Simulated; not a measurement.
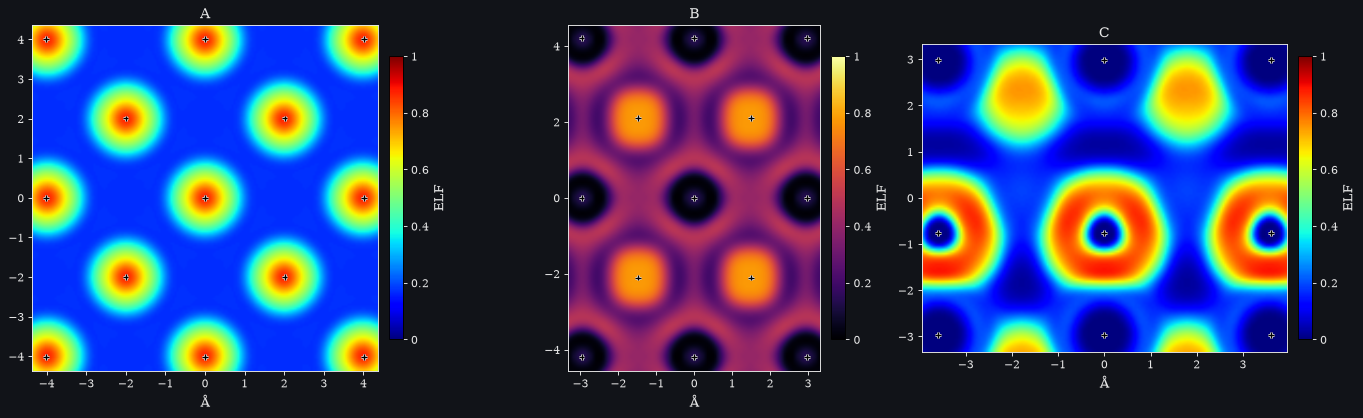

The ELF of 3 systems, each on a plane through atoms (crosses mark nuclei in the plane).

These are results of an electronic-structure code, DFT, PBEsol, PAW with the program's default frozen-core files, scalar-relativistic; relaxation of cell and atoms, not measurements.

System 1: ZnS, the (100) plane of the conventional cell. Space group P6₃mc; computed pressure about 15 GPa in this cell.

System 2: Ag, the (010) plane of the conventional cell. Space group Fm-3m; computed pressure about 4 GPa in this cell; computed without spin polarisation.

```cif
data_structure
_symmetry_space_group_name_H-M 'P 1'
_symmetry_Int_Tables_number 1
_cell_length_a 4.0124
_cell_length_b 4.0124
_cell_length_c 4.0124
_cell_angle_alpha 90.000
_cell_angle_beta 90.000
_cell_angle_gamma 90.000
_cell_volume 64.60
loop_
_atom_site_label
_atom_site_type_symbol
_atom_site_fract_x
_atom_site_fract_y
_atom_site_fract_z
_atom_site_occupancy
Ag1 Ag 0.00000 0.00000 0.00000 1
Ag2 Ag 0.50000 0.50000 0.00000 1
Ag3 Ag 0.50000 0.00000 0.50000 1
Ag4 Ag 0.00000 0.50000 0.50000 1
```

System 3: AlRh, the (101) plane of the conventional cell. Space group Pm-3m; a structure from a database of computed crystals, not necessarily the ambient phase; computed without spin polarisation.

### Which map belongs to which system?

Panel A is system 2, Ag: the plane holds Ag. Ag–Ag (2.84 Å): the ELF is about 0.15 at the midpoint; no localised pair shows between them. Panel B is system 3, AlRh: the plane holds Al and Rh. Al–Rh (2.57 Å): the ELF is about 0.35 at the midpoint. Panel C is system 1, ZnS: the plane holds Zn and S. Zn–S (2.21 Å): the ELF peaks at about 0.90 in the valence shell of S, 0.8 Å from its nucleus, and is about 0.55 at the midpoint.

Time and hardware: 3 timed runs behind this (PBEsol relaxation) took 8.3 to 18 s of wall time each, on one thread of Arm Neoverse V1 or Arm Neoverse V2. Launch command: `dft run input.yaml --threads 1 --pin off --max-ram 3072MiB --backend cpu --events-out ev --progress --plain --runs-dir out`. The hosts were shared, so the times are rough. The program was a development build.
